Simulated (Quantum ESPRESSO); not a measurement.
**Fields calculation of WC**

WC (P1, 4 atoms in the cell), computed with Kohn-Sham DFT of a periodic cell, B86bPBE, SSSP 1.3 efficiency PBE, no spin polarisation (Quantum ESPRESSO 7.5).

The structure derives from a Materials Project entry. Some settings of this run were made unusual or wrong on purpose.

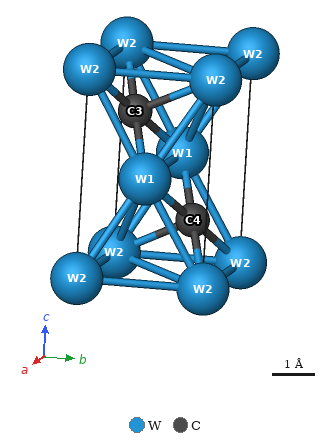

The input geometry (ball-and-stick view of the reduced cell, seen slightly off an axis; atoms are numbered from 1 in the order of the input). An atom can appear more than once, as a periodic image.

Input file:
```
&CONTROL
  calculation = 'scf'
  prefix = 'pwscf'
  outdir = './tmp'
  pseudo_dir = './pseudo'
  tprnfor = .true.
  tstress = .true.
  disk_io = 'low'
/
&SYSTEM
  ibrav = 0
  nat = 4
  ntyp = 2
  ecutwfc = 55
  ecutrho = 440
  nbnd = 21
  input_dft = 'b86bpbe'
  occupations = 'smearing'
  smearing = 'fd'
  degauss = 0.00999582
  tot_charge = 8
/
&ELECTRONS
  conv_thr = 8d-10
  electron_maxstep = 100
  mixing_beta = 0.5
/
ATOMIC_SPECIES
W    183.8400 W_pbe_v1.2.uspp.F.UPF
C     12.0110 C.pbe-n-kjpaw_psl.1.0.0.UPF
CELL_PARAMETERS angstrom
   0.0643337400   -2.1703520100   -2.3423775000
  -2.2140227300   -0.0532311000   -2.2248126600
   2.2649282400    1.8685629900   -4.4472997300
ATOMIC_POSITIONS crystal
W      0.4984126900    0.4985912600    0.4988625400
W      0.0025128500    0.0059437100    0.9992510000
C      0.7495506400    0.7465760700    0.7486164800
C      0.2495238200    0.2488889500    0.2532699800
K_POINTS automatic
10 10 6 0 0 0
```

Run on 1 thread of AMD EPYC (Zen 4), 16 GiB of memory available, shared host.

Launched with:
```bash
OMP_NUM_THREADS=1 pw.x -in pw.in > pw.out
```

The program's output:
```
This program is part of the open-source Quantum ESPRESSO suite
     for quantum simulation of materials; please cite
         "P. Giannozzi et al., J. Phys.:Condens. Matter 21 395502 (2009);
         "P. Giannozzi et al., J. Phys.:Condens. Matter 29 465901 (2017);
         "P. Giannozzi et al., J. Chem. Phys. 152 154105 (2020);
          URL
     in publications or presentations arising from this work. More details at

     file C.pbe-n-kjpaw_psl.1.0.0.UPF: wavefunction(s)  2S 2P renormalized

     IMPORTANT: XC functional enforced from input :
     Exchange-correlation= B86BPBE
                           (   1   4  22   4   0   0   0)
     Any further DFT definition will be discarded
     Please, verify this is what you really want

     G-vector sticks info
     --------------------
     sticks:   dense  smooth     PW     G-vecs:    dense   smooth      PW
     Sum        1069     533    171                44161    15581    2889

     Using Slab Decomposition

     bravais-lattice index     =            0
     lattice parameter (alat)  =       6.0357  a.u.
     unit-cell volume          =     283.4130 (a.u.)^3
     number of atoms/cell      =            4
     number of atomic types    =            2
     number of electrons       =        28.00
     number of Kohn-Sham states=           21
     kinetic-energy cutoff     =      55.0000  Ry
     charge density cutoff     =     440.0000  Ry
     scf convergence threshold =      8.0E-10
     mixing beta               =       0.5000
     number of iterations used =            8  plain     mixing
     Exchange-correlation= B86BPBE
                           (   1   4  22   4   0   0   0)

     celldm(1)=   6.035686  celldm(2)=   0.000000  celldm(3)=   0.000000
     celldm(4)=   0.000000  celldm(5)=   0.000000  celldm(6)=   0.000000

     crystal axes: (cart. coord. in units of alat)
               a(1) = (   0.020142  -0.679520  -0.733380 )
               a(2) = (  -0.693193  -0.016666  -0.696572 )
               a(3) = (   0.709131   0.585033  -1.392415 )

     reciprocal axes: (cart. coord. in units 2 pi/alat)
               b(1) = (  0.334163 -1.132053 -0.305457 )
               b(2) = ( -1.066925  0.381715 -0.382985 )
               b(3) = (  0.357739  0.405291 -0.365701 )

     PseudoPot. # 1 for W  read from file:
     W_pbe_v1.2.uspp.F.UPF
     Pseudo is Ultrasoft + core correction, Zval = 14.0
     Generated by new atomic code, or converted to UPF format
     Using radial grid of  923 points,  8 beta functions with:
                l(1) =   0
                l(2) =   0
                l(3) =   0
                l(4) =   1
                l(5) =   1
                l(6) =   2
                l(7) =   2
                l(8) =   3
     Q(r) pseudized with  6 coefficients,  rinner =    1.350   1.350   1.350
                                                       1.350   1.350   1.350
                                                       1.350

     PseudoPot. # 2 for C  read from file:
     C.pbe-n-kjpaw_psl.1.0.0.UPF
     Pseudo is Projector augmented-wave + core cor, Zval =  4.0
     Generated using "atomic" code by A. Dal Corso  v.5.1
     Shape of augmentation charge: PSQ
     Using radial grid of 1073 points,  4 beta functions with:
                l(1) =   0
                l(2) =   0
                l(3) =   1
                l(4) =   1
     Q(r) pseudized with 0 coefficients

     atomic species   valence    mass     pseudopotential
     W                14.00   183.84000     W ( 1.00)
     C                 4.00    12.01100     C ( 1.00)

     No symmetry found

   Cartesian axes

     site n.     atom                  positions (alat units)
         1        W      tau(   1) = (   0.0181782  -0.0551404  -1.4074541  )
         2        W      tau(   2) = (   0.7045307   0.5827877  -1.3973551  )
         3        C      tau(   3) = (   0.0284437  -0.0838125  -2.1121339  )
         4        C      tau(   4) = (   0.0120996  -0.0255334  -0.7090217  )

     number of k points=   304  Fermi-Dirac smearing, width (Ry)=  0.0100

     Number of k-points >= 100: set verbosity='high' to print them.

     Dense  grid:    44161 G-vectors     FFT dimensions: (  45,  40,  72)

     Smooth grid:    15581 G-vectors     FFT dimensions: (  30,  27,  48)

     Initial potential from superposition of free atoms

     starting charge      35.7992, renormalised to      28.0000

     negative rho (up, down):  9.819E-02 0.000E+00
     Starting wfcs are   34 randomized atomic wfcs

     Self-consistent Calculation

     iteration #  1     ecut=    55.00 Ry     beta= 0.50
     Davidson diagonalization with overlap
     ethr =  1.00E-02,  avg # of iterations =  2.0

     negative rho (up, down):  1.222E-01 0.000E+00

     total energy              =    -366.06523870 Ry
     estimated scf accuracy    <       2.85549496 Ry

     iteration #  2     ecut=    55.00 Ry     beta= 0.50
     Davidson diagonalization with overlap
     ethr =  1.00E-02,  avg # of iterations =  3.2

     negative rho (up, down):  1.247E-01 0.000E+00

     total energy              =    -366.63975814 Ry
     estimated scf accuracy    <       0.51540955 Ry

     iteration #  3     ecut=    55.00 Ry     beta= 0.50
     Davidson diagonalization with overlap
     ethr =  1.84E-03,  avg # of iterations =  2.1

     negative rho (up, down):  1.267E-01 0.000E+00

     total energy              =    -366.66598209 Ry
     estimated scf accuracy    <       0.12995848 Ry

     iteration #  4     ecut=    55.00 Ry     beta= 0.50
     Davidson diagonalization with overlap
     ethr =  4.64E-04,  avg # of iterations =  2.9

     negative rho (up, down):  1.287E-01 0.000E+00

     total energy              =    -366.68223933 Ry
     estimated scf accuracy    <       0.19161864 Ry

     iteration #  5     ecut=    55.00 Ry     beta= 0.50
     Davidson diagonalization with overlap
     ethr =  4.64E-04,  avg # of iterations =  2.0

     negative rho (up, down):  1.291E-01 0.000E+00

     total energy              =    -366.70520584 Ry
     estimated scf accuracy    <       0.07553768 Ry

     iteration #  6     ecut=    55.00 Ry     beta= 0.50
     Davidson diagonalization with overlap
     ethr =  2.70E-04,  avg # of iterations =  1.1

     negative rho (up, down):  1.310E-01 0.000E+00

     total energy              =    -366.71069895 Ry
     estimated scf accuracy    <       0.00287262 Ry

     iteration #  7     ecut=    55.00 Ry     beta= 0.50
     Davidson diagonalization with overlap
     c_bands:  1 eigenvalues not converged
     c_bands:  1 eigenvalues not converged
     c_bands:  1 eigenvalues not converged
     ethr =  1.03E-05,  avg # of iterations =  8.4

     negative rho (up, down):  1.322E-01 0.000E+00

     total energy              =    -366.71168119 Ry
     estimated scf accuracy    <       0.00069374 Ry

     iteration #  8     ecut=    55.00 Ry     beta= 0.50
     Davidson diagonalization with overlap
     ethr =  2.48E-06,  avg # of iterations =  3.8

     negative rho (up, down):  1.326E-01 0.000E+00

     total energy              =    -366.71185402 Ry
     estimated scf accuracy    <       0.00002781 Ry

     iteration #  9     ecut=    55.00 Ry     beta= 0.50
     Davidson diagonalization with overlap
     ethr =  9.93E-08,  avg # of iterations =  4.1

     negative rho (up, down):  1.333E-01 0.000E+00

     total energy              =    -366.71186267 Ry
     estimated scf accuracy    <       0.00000308 Ry

     iteration # 10     ecut=    55.00 Ry     beta= 0.50
     Davidson diagonalization with overlap
     ethr =  1.10E-08,  avg # of iterations =  3.6

     negative rho (up, down):  1.332E-01 0.000E+00

     total energy              =    -366.71186344 Ry
     estimated scf accuracy    <       0.00000018 Ry

     iteration # 11     ecut=    55.00 Ry     beta= 0.50
     Davidson diagonalization with overlap
     ethr =  6.60E-10,  avg # of iterations =  3.8

     negative rho (up, down):  1.333E-01 0.000E+00

     total energy              =    -366.71186349 Ry
     estimated scf accuracy    <       0.00000003 Ry

     iteration # 12     ecut=    55.00 Ry     beta= 0.50
     Davidson diagonalization with overlap
     ethr =  9.35E-11,  avg # of iterations =  3.5

     negative rho (up, down):  1.333E-01 0.000E+00

     total energy              =    -366.71186350 Ry
     estimated scf accuracy    <          2.4E-09 Ry

     iteration # 13     ecut=    55.00 Ry     beta= 0.50
     Davidson diagonalization with overlap
     ethr =  8.57E-12,  avg # of iterations =  4.0

     negative rho (up, down):  1.333E-01 0.000E+00

     End of self-consistent calculation

     Number of k-points >= 100: set verbosity='high' to print the bands.

     the Fermi energy is    17.2024 ev

!    total energy              =    -366.71186350 Ry
     estimated scf accuracy    <          2.1E-10 Ry
     smearing contrib. (-TS)   =      -0.02019128 Ry
     internal energy E=F+TS    =    -366.69167222 Ry

     The total energy is F=E-TS. E is the sum of the following terms:
     one-electron contribution =     -37.44949783 Ry
     hartree contribution      =      30.74109657 Ry
     xc contribution           =     -83.50655701 Ry
     ewald contribution        =    -264.03520102 Ry
     one-center paw contrib.   =     -12.44151294 Ry

     convergence has been achieved in  13 iterations

     negative rho (up, down):  1.333E-01 0.000E+00

     Forces acting on atoms (cartesian axes, Ry/au):

     atom    1 type  1   force =     0.00167030    0.00152021   -0.00757259
     atom    2 type  1   force =     0.00954238    0.00884160    0.00967516
     atom    3 type  2   force =    -0.00450787   -0.00318779   -0.00228273
     atom    4 type  2   force =    -0.00670481   -0.00717402    0.00018016

     Total force =     0.021388     Total SCF correction =     0.000012

     Computing stress (Cartesian axis) and pressure

     negative rho (up, down):  1.333E-01 0.000E+00
          total   stress  (Ry/bohr**3)                   (kbar)     P=    -6677.06
  -0.04651099   0.00018732   0.00009011        -6842.00       27.56       13.26
   0.00018732  -0.04309455  -0.00031691           27.56    -6339.43      -46.62
   0.00009011  -0.00031691  -0.04656360           13.26      -46.62    -6849.74

=------------------------------------------------------------------------------=
   JOB DONE.
=------------------------------------------------------------------------------=
```

What the run reported:

| quantity | value |
| --- | --- |
| outcome | converged |
| space group (tolerance 0.01 Å) | P1 (1) |
| electrons treated | 28 |
| free energy | −4989.3691 eV |
| Fermi energy | 17.202 eV |
| gap on the k-point mesh | none (metallic) |
| pressure | −667.71 GPa |
| largest force (length of the vector) | 0.417 eV/Å |
| wall time | 2.6 min |
| peak memory | 0.53 GiB |

Diagnosis:

Some settings of this run were drawn to be unusual or wrong (tot_charge set to 8.0). It converged; results that depend on the unusual settings are not reference values. Further notes kept with the run: potentials made for another functional. Notes on the run: negative rho. Points of doubt noted for this run: potentials made for another functional. The cell is charged and computed with a neutralising background, so its energy and pressure depend on the cell and aren't those of a real crystal.
